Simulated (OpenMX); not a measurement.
# Ag (P-1) in OpenMX: convergence with criterion

Aim: find how far criterion must go before the results for Ag settle, at LDA. This setting moves, with any that are tied to it; all else stays.

Program: OpenMX 3.8.5. These are calculated values, not measurements. Logs are shortened: lines on timing, memory, paths and dates and some standing lists are left out, and cuts for length are marked.

### 1 The cell of the first run

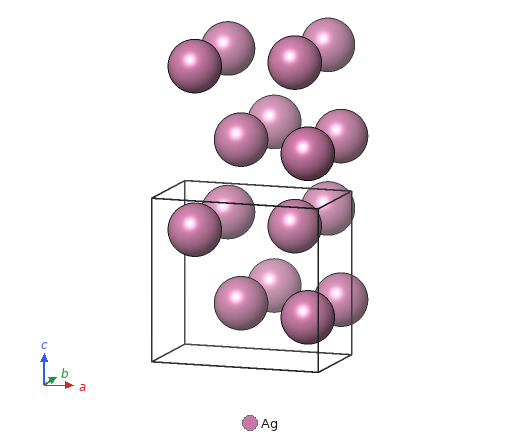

The structure, seen slightly off an axis (silver pink).

This isn't the form of Ag at room conditions, which is fcc.

The cell isn't the ideal one: atoms moved at random, drawn with an rms of 0.15 Å.

### 2 With criterion 1.0e-3

File Ag.dat:

```
System.CurrrentDirectory             ./
System.Name                          Ag
DATA.PATH                            ./DFT_DATA13
level.of.stdout                      1
level.of.fileout                     0
Species.Number                       1
<Definition.of.Atomic.Species
  Ag  Ag7.0-s3p2d1           Ag_CA13
Definition.of.Atomic.Species>

Atoms.Number                         2
Atoms.SpeciesAndCoordinates.Unit     FRAC
<Atoms.SpeciesAndCoordinates
    1  Ag    0.6156280000    0.2756540000    0.7704220000   8.500  8.500
    2  Ag    0.2928270000    0.5965270000    0.2786050000   8.500  8.500
Atoms.SpeciesAndCoordinates>

Atoms.UnitVectors.Unit               Ang
<Atoms.UnitVectors
     2.9300000000    0.0000000000    0.0000000000
    -1.4650000000    2.5374544331    0.0000000000
     0.0000000000    0.0000000000    4.7900000000
Atoms.UnitVectors>

scf.XcType                           LDA
scf.SpinPolarization                 off
scf.ElectronicTemperature            580.226
scf.energycutoff                     400.0
scf.maxIter                          100
scf.EigenvalueSolver                 band
scf.Kgrid                            7 7 5
scf.Mixing.Type                      rmm-diisk
scf.Init.Mixing.Weight               0.05
scf.Min.Mixing.Weight                0.001
scf.Max.Mixing.Weight                0.3
scf.Mixing.History                   25
scf.Mixing.StartPulay                8
scf.criterion                        1.0e-3
scf.stress.tensor                    on
MD.Type                              nomd
```

Potentials or basis: OpenMX 2013 LDA set, Ag7.0-s3p2d1, grid cutoff 400 Ry.

Command:

```console
$ openmx Ag.dat -nt 1 > Ag.std
```

It took 1.8 min on 1 thread of Intel Xeon Platinum 8259CL at 2.50GHz (Skylake/Cascade Lake), shared host; peak memory 0.56 GiB.

What came out:

```yaml
Free_energy: -6207.7595 eV
Pressure: -8.8 GPa
Largest_force: 0.188 eV/Å
Band_gap_on_the_k_mesh: none (metal or under the smearing width)
```

### 3 With criterion 1.0e-4

Ag.dat: that of step 2 with these lines changed.

```diff
@@ -37,3 +37,3 @@
 scf.Mixing.StartPulay                8
-scf.criterion                        1.0e-3
+scf.criterion                        1.0e-4
 scf.stress.tensor                    on
```

Potentials or basis: OpenMX 2013 LDA set, Ag7.0-s3p2d1, grid cutoff 400 Ry.

Command:

```console
$ openmx Ag.dat -nt 1 > Ag.std
```

Wall time 1.7 min (1 thread of Intel Xeon Platinum 8259CL at 2.50GHz (Skylake/Cascade Lake), shared host); peak memory 0.56 GiB.

Results:

```yaml
Free_energy: -6207.7595 eV
Pressure: -8.8 GPa
Largest_force: 0.188 eV/Å
Band_gap_on_the_k_mesh: none (metal or under the smearing width)
```

### 4 With criterion 1.0e-5

Ag.dat: that of step 3 with these lines changed.

```diff
@@ -37,3 +37,3 @@
 scf.Mixing.StartPulay                8
-scf.criterion                        1.0e-4
+scf.criterion                        1.0e-5
 scf.stress.tensor                    on
```

Command:

```console
$ openmx Ag.dat -nt 1 > Ag.std
```

Run time: 1.7 min. Hardware: 1 thread of Intel Xeon Platinum 8259CL at 2.50GHz (Skylake/Cascade Lake), shared host; peak memory 0.56 GiB.

What came out:

| Item | Value |
| --- | --- |
| Free energy | -6207.7594 eV |
| Pressure | -8.8 GPa |
| Largest force | 0.189 eV/Å |
| Band gap on the k mesh | none (metal or under the smearing width) |

### 5 With criterion 1.0e-6

Ag.dat: that of step 4 with these lines changed.

```diff
@@ -37,3 +37,3 @@
 scf.Mixing.StartPulay                8
-scf.criterion                        1.0e-5
+scf.criterion                        1.0e-6
 scf.stress.tensor                    on
```

Command:

```console
$ openmx Ag.dat -nt 1 > Ag.std
```

It took 1.8 min on 1 thread of Intel Xeon Platinum 8259CL at 2.50GHz (Skylake/Cascade Lake), shared host; peak memory 0.56 GiB.

Results:

| Item | Value |
| --- | --- |
| Free energy | -6207.7594 eV |
| Pressure | -8.8 GPa |
| Largest force | 0.189 eV/Å |
| Band gap on the k mesh | none (metal or under the smearing width) |

### 6 With criterion 1.0e-7

Ag.dat: that of step 5 with these lines changed.

```diff
@@ -37,3 +37,3 @@
 scf.Mixing.StartPulay                8
-scf.criterion                        1.0e-6
+scf.criterion                        1.0e-7
 scf.stress.tensor                    on
```

Potentials or basis: OpenMX 2013 LDA set, Ag7.0-s3p2d1, grid cutoff 400 Ry.

Command:

```console
$ openmx Ag.dat -nt 1 > Ag.std
```

It took 1.7 min on 1 thread of Intel Xeon Platinum 8259CL at 2.50GHz (Skylake/Cascade Lake), shared host; peak memory 0.56 GiB.

What came out:

```
Free energy            : -6207.7594 eV
Pressure               : -8.8 GPa
Largest force          : 0.189 eV/Å
Band gap on the k mesh : none (metal or under the smearing width)
```

### 7 With criterion 1.0e-8

Ag.dat: that of step 6 with these lines changed.

```diff
@@ -37,3 +37,3 @@
 scf.Mixing.StartPulay                8
-scf.criterion                        1.0e-7
+scf.criterion                        1.0e-8
 scf.stress.tensor                    on
```

Command:

```console
$ openmx Ag.dat -nt 1 > Ag.std
```

Run time: 1.7 min. Hardware: 1 thread of Intel Xeon Platinum 8259CL at 2.50GHz (Skylake/Cascade Lake), shared host; peak memory 0.56 GiB.

What came out:

* Free energy: -6207.7594 eV
* Pressure: -8.8 GPa
* Largest force: 0.189 eV/Å
* Band gap on the k mesh: none (metal or under the smearing width)

### 8 With criterion 1.0e-9

Ag.dat: that of step 7 with these lines changed.

```diff
@@ -37,3 +37,3 @@
 scf.Mixing.StartPulay                8
-scf.criterion                        1.0e-8
+scf.criterion                        1.0e-9
 scf.stress.tensor                    on
```

Command:

```console
$ openmx Ag.dat -nt 1 > Ag.std
```

Wall time 1.7 min (1 thread of Intel Xeon Platinum 8259CL at 2.50GHz (Skylake/Cascade Lake), shared host); peak memory 0.55 GiB.

Results:

```
Free energy            : -6207.7594 eV
Pressure               : -8.8 GPa
Largest force          : 0.189 eV/Å
Band gap on the k mesh : none (metal or under the smearing width)
```

### 9 With criterion 1.0e-10

Ag.dat: that of step 8 with these lines changed.

```diff
@@ -37,3 +37,3 @@
 scf.Mixing.StartPulay                8
-scf.criterion                        1.0e-9
+scf.criterion                        1.0e-10
 scf.stress.tensor                    on
```

Potentials or basis: OpenMX 2013 LDA set, Ag7.0-s3p2d1, grid cutoff 400 Ry.

Command:

```console
$ openmx Ag.dat -nt 1 > Ag.std
```

Ag.out:

```text
Required cutoff energy (Ryd) for 3D-grids = 400.0000
      Used cutoff energy (Ryd) for 3D-grids = 386.3208, 386.3208, 377.7523
  Num. of grids of a-, b-, and c-axes = 30, 30, 56

  Num.Grid1.    30
  Num.Grid2.    30
  Num.Grid3.    56

  Cell_Volume =    240.324414623554 (Bohr^3)
  GridVol     =      0.004768341560 (Bohr^3)
  Cell vectors (bohr) of the grid cell (gtv)
    gtv_a =  0.184563238218,  0.000000000000,  0.000000000000
    gtv_b = -0.092281619109,  0.159836452902,  0.000000000000
    gtv_c =  0.000000000000,  0.000000000000,  0.161639062237
    |gtv_a| =  0.184563238218
    |gtv_b| =  0.184563238219
    |gtv_c| =  0.161639062237

***********************************************************

***********************************************************
                  SCF history at MD= 1
***********************************************************

   SCF=   1  NormRD=  1.000000000000  Uele= -31.908947922716
   SCF=   2  NormRD=  0.904372080860  Uele= -32.041393156527
   SCF=   3  NormRD=  0.507797127325  Uele= -32.609685085962
   SCF=   4  NormRD=  0.274322773283  Uele= -32.959550873491
   SCF=   5  NormRD=  0.154858905890  Uele= -33.146000852702
   SCF=   6  NormRD=  0.092160800249  Uele= -33.246799559876
   SCF=   7  NormRD=  0.058050574582  Uele= -33.301924786794
   SCF=   8  NormRD=  0.038450359785  Uele= -33.332407200637
   SCF=   9  NormRD=  0.005279027898  Uele= -33.371467624448
   SCF=  10  NormRD=  0.000190384129  Uele= -33.373387191333
   SCF=  11  NormRD=  0.000111973729  Uele= -33.373345308969
   SCF=  12  NormRD=  0.000002298923  Uele= -33.373344085546
   SCF=  13  NormRD=  0.000000742077  Uele= -33.373346173594
   SCF=  14  NormRD=  0.000000206881  Uele= -33.373346174002
   SCF=  15  NormRD=  0.000000005512  Uele= -33.373346157845
   SCF=  16  NormRD=  0.000000000536  Uele= -33.373346150588
   SCF=  17  NormRD=  0.000000000066  Uele= -33.373346149905
   SCF=  18  NormRD=  0.000000000004  Uele= -33.373346149811

***********************************************************
        Total energy (Hartree) at MD = 1
***********************************************************

  Uele.        -33.373346149811

  Ukin.         99.328837518196
  UH0.       -2888.220287387921
  UH1.           0.012297257769
  Una.         -73.804753081182
  Unl.         -25.025044247389
  Uxc0.        -15.757541738213
  Uxc1.        -15.757541738213
  Ucore.      2691.093304552015
  Uhub.          0.000000000000
  Ucs.           0.000000000000
  Uzs.           0.000000000000
  Uzo.           0.000000000000
  Uef.           0.000000000000
  UvdW           0.000000000000
  Utot.       -228.130728864937

  Note:
[... 19 lines left out ...]
  (see also PRB 72, 045121(2005) for the energy contributions)

  Chemical potential (Hartree)      -0.152097600026

***********************************************************
           Eigenvalues (Hartree) of SCF KS-eq.
***********************************************************

   Chemical Potential (Hatree) =  -0.15209760002581
   Number of States            =  34.00000000000000
   Eigenvalues
              Up-spin           Down-spin

   kloop=0
   k1=  -0.42857 k2=  -0.42857 k3=  -0.40000

    1   -2.19682921101397  -2.19682921101397
    2   -2.19661191031607  -2.19661191031607
    3   -2.19410196122330  -2.19410196122330
    4   -2.19371097946986  -2.19371097946986
    5   -2.19310184755001  -2.19310184755001
    6   -2.19285469338661  -2.19285469338661
[... 16 lines left out ...]
   23    0.44347503750166   0.44347503750166
   24    0.49938772488926   0.49938772488926
   [... 4 higher levels ...]

   kloop=1
   k1=  -0.42857 k2=  -0.42857 k3=  -0.20000

    1   -2.19660021516931  -2.19660021516931
    2   -2.19610062356833  -2.19610062356833
    3   -2.19436468428720  -2.19436468428720
    4   -2.19370581581551  -2.19370581581551
    5   -2.19340164731409  -2.19340164731409
    6   -2.19293198358440  -2.19293198358440
[... 16 lines left out ...]
   23    0.34450035075056   0.34450035075056
   24    0.48503018492372   0.48503018492372
   [... 4 higher levels ...]

   [... 120 further k-points ...]

   kloop=122
   k1=   0.00000 k2=  -0.00000 k3=   0.00000

    1   -2.19658671258905  -2.19658671258905
    2   -2.19265868503220  -2.19265868503220
    3   -2.19231250442693  -2.19231250442693
    4   -2.19212486919558  -2.19212486919558
    5   -2.19201232280058  -2.19201232280058
    6   -2.19192047764445  -2.19192047764445
[... 16 lines left out ...]
   23    0.76823123755095   0.76823123755095
   24    0.77354533061461   0.77354533061461
   [... 4 higher levels ...]

***********************************************************
                   Mulliken populations
***********************************************************

  Total spin moment (muB)   0.000000000

                    Up spin      Down spin     Sum           Diff
      1   Ag      8.500000120  8.500000120  17.000000239   0.000000000
      2   Ag      8.499999880  8.499999880  16.999999761   0.000000000

 Sum of MulP: up   =    17.00000 down          =    17.00000
              total=    34.00000 ideal(neutral)=    34.00000

  Decomposed Mulliken populations

    1   Ag          Up spin      Down spin     Sum           Diff
            multiple
  s           0    0.404360128  0.404360128   0.808720255   0.000000000
   sum over m      0.404360128  0.404360128   0.808720255   0.000000000
  s           1   -0.000427639 -0.000427639  -0.000855278   0.000000000
   sum over m     -0.000427639 -0.000427639  -0.000855278   0.000000000
  s           2    0.001088996  0.001088996   0.002177991   0.000000000
   sum over m      0.001088996  0.001088996   0.002177991   0.000000000
   sum over m+mul  0.405021485  0.405021485   0.810042969   0.000000000
  px          0    0.999514097  0.999514097   1.999028194   0.000000000
  py          0    0.999515027  0.999515027   1.999030054   0.000000000
  pz          0    0.999531545  0.999531545   1.999063090   0.000000000
   sum over m      2.998560669  2.998560669   5.997121339   0.000000000
  px          1    0.072859086  0.072859086   0.145718172   0.000000000
  py          1    0.072837116  0.072837116   0.145674231   0.000000000
  pz          1    0.074529410  0.074529410   0.149058820   0.000000000
   sum over m      0.220225612  0.220225612   0.440451224   0.000000000
   sum over m+mul  3.218786281  3.218786281   6.437572563   0.000000000
  d3z^2-r^2   0    0.970368597  0.970368597   1.940737194   0.000000000
  dx^2-y^2    0    0.974178208  0.974178208   1.948356417   0.000000000
  dxy         0    0.974407693  0.974407693   1.948815386   0.000000000
  dxz         0    0.978125044  0.978125044   1.956250087   0.000000000
  dyz         0    0.979112812  0.979112812   1.958225623   0.000000000
   sum over m      4.876192354  4.876192354   9.752384707   0.000000000
   sum over m+mul  4.876192354  4.876192354   9.752384707   0.000000000

    2   Ag          Up spin      Down spin     Sum           Diff
            multiple
  s           0    0.404359812  0.404359812   0.808719624   0.000000000
   sum over m      0.404359812  0.404359812   0.808719624   0.000000000
  s           1   -0.000427544 -0.000427544  -0.000855088   0.000000000
   sum over m     -0.000427544 -0.000427544  -0.000855088   0.000000000
  s           2    0.001088982  0.001088982   0.002177963   0.000000000
   sum over m      0.001088982  0.001088982   0.002177963   0.000000000
   sum over m+mul  0.405021250  0.405021250   0.810042500   0.000000000
  px          0    0.999514079  0.999514079   1.999028157   0.000000000
  py          0    0.999515021  0.999515021   1.999030042   0.000000000
  pz          0    0.999531549  0.999531549   1.999063099   0.000000000
   sum over m      2.998560649  2.998560649   5.997121298   0.000000000
  px          1    0.072858965  0.072858965   0.145717931   0.000000000
  py          1    0.072837011  0.072837011   0.145674023   0.000000000
  pz          1    0.074529356  0.074529356   0.149058712   0.000000000
   sum over m      0.220225333  0.220225333   0.440450666   0.000000000
   sum over m+mul  3.218785982  3.218785982   6.437571964   0.000000000
  d3z^2-r^2   0    0.970368244  0.970368244   1.940736487   0.000000000
  dx^2-y^2    0    0.974178509  0.974178509   1.948357019   0.000000000
  dxy         0    0.974407951  0.974407951   1.948815903   0.000000000
  dxz         0    0.978125067  0.978125067   1.956250133   0.000000000
  dyz         0    0.979112878  0.979112878   1.958225755   0.000000000
   sum over m      4.876192649  4.876192649   9.752385297   0.000000000
   sum over m+mul  4.876192649  4.876192649   9.752385297   0.000000000

***********************************************************
       xyz-coordinates (Ang) and forces (Hartree/Bohr)
***********************************************************

<coordinates.forces
  2
    1    Ag     1.39996   0.69946   3.69032   0.000779450381 -0.000546319387  0.003516153803
    2    Ag    -0.01593   1.51366   1.33452  -0.000779001430  0.000666152939 -0.003530102660
coordinates.forces>

***********************************************************
       Fractional coordinates of the final structure
***********************************************************

     1     Ag     0.61562800000000   0.27565400000000   0.77042200000000
     2     Ag     0.29282700000000   0.59652700000000   0.27860500000000
```

Ag.std:

```text
*******************************************************
 Welcome to OpenMX   Ver. 3.8.5
 Copyright (C), 2002-2014, T. Ozaki
 OpenMX comes with ABSOLUTELY NO WARRANTY.
 This is free software, and you are welcome to
 redistribute it under the constitution of the GNU-GPL.
*******************************************************
[... 210 lines left out ...]
  Uzs   =       0.000000000000
  Uzo   =       0.000000000000
  Uef   =       0.000000000000
  UvdW  =       0.000000000000
  Utot  =    -228.130728864937

*******************************************************
             MD or geometry opt. at MD = 1
*******************************************************

outputting data on grids to files...

The calculation was normally finished.
```

Run time: 1.9 min. Hardware: 1 thread of Intel Xeon Platinum 8259CL at 2.50GHz (Skylake/Cascade Lake), shared host; peak memory 0.56 GiB.

Results:

* Free energy: -6207.7594 eV
* Pressure: -8.8 GPa
* Largest force: 0.189 eV/Å
* Band gap on the k mesh: none (metal or under the smearing width)

### 10 Summary

```csv
criterion,"energy less the tightest run, at zero smearing (meV/atom)",SCF cycles,CPU time (s),peak memory (GiB)
1.0e-3,-0.01,11,110,0.56
1.0e-4,-0.01,11,100,0.56
1.0e-5,0.00,12,100,0.56
1.0e-6,0.00,14,110,0.56
1.0e-7,0.00,14,100,0.56
1.0e-8,0.00,14,100,0.56
1.0e-9,0.00,14,100,0.55
1.0e-10,0.00,18,110,0.56
```

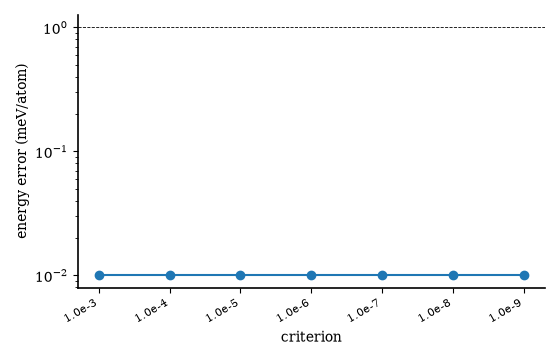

Size of the energy error against the tightest run, which is left out; errors under 0.01 meV/atom are drawn at 0.01, and the dashed line marks 1 meV/atom.

Against the tightest run, the energy stays within 1 meV/atom from 1.0e-3 on. The tightest run that finished is the yardstick and may itself not be fully converged.

Caveats: the basis of atomic orbitals isn't converged, which shifts pressures, moduli and gaps.
